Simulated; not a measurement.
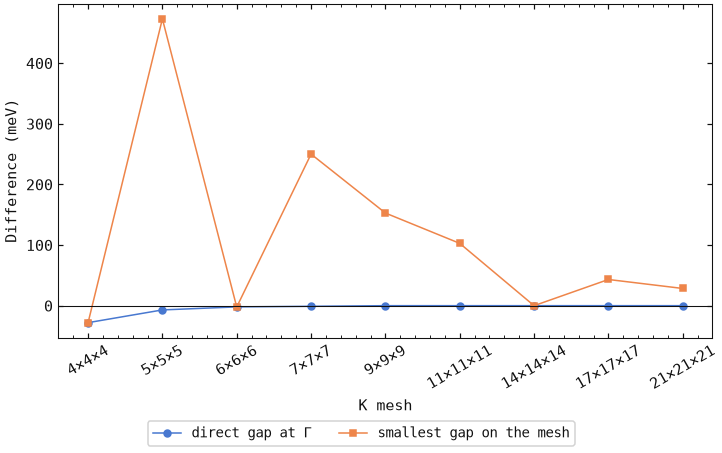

Gaps of zincblende BN, space group F-43m, 2 atoms in the primitive cell (cubic a = 3.626 Å) as the k mesh is raised, all else fixed. The plot shows differences from the last run, and for the smallest gap from the finest mesh that holds both band edges. The cell is at −14 GPa in LDA. Method: LDA, PseudoDojo standard (LDA files), no spin polarisation, no spin-orbit coupling, 1143 eV cutoff, Gaussian smearing of 0.05 eV.

### How well are these gaps converged with the k mesh?

The direct gap at Γ starts −28 meV from the last run and stays within 10 meV of it from 5×5×5 on. The smallest gap needs the band edges (Γ and X) on the mesh. The meshes that have them give 4.378 eV (4×4×4), 4.404 eV (6×6×6) and 4.407 eV (14×14×14), the last being the best value; the others give 4.880 eV (5×5×5), 4.657 eV (7×7×7), 4.559 eV (9×9×9), 4.509 eV (11×11×11), 4.450 eV (17×17×17) and 4.435 eV (21×21×21).

| k mesh | direct gap at Γ (eV) | smallest gap on the mesh (eV) |
| --- | --- | --- |
| 4×4×4 | 8.674 | 4.378 |
| 5×5×5 | 8.695 | 4.880 |
| 6×6×6 | 8.700 | 4.404 |
| 7×7×7 | 8.701 | 4.657 |
| 9×9×9 | 8.702 | 4.559 |
| 11×11×11 | 8.702 | 4.509 |
| 14×14×14 | 8.702 | 4.407 |
| 17×17×17 | 8.702 | 4.450 |
| 21×21×21 | 8.702 | 4.435 |

LDA, GGA and most meta-GGA functionals understate gaps. The usual form of BN is layered hexagonal.

Timing: 9 timed runs behind this took 0.71 to 9.5 s of wall time each (median 1.7 s), on 2 threads of Intel Xeon at 2.5 GHz (Skylake/Cascade Lake). Launch command: `dft run input.yaml --threads 2 --pin off --max-ram 5632MiB --backend cpu --events-out ev --progress --plain --runs-dir out`. The hosts were shared, and the program was a development build.
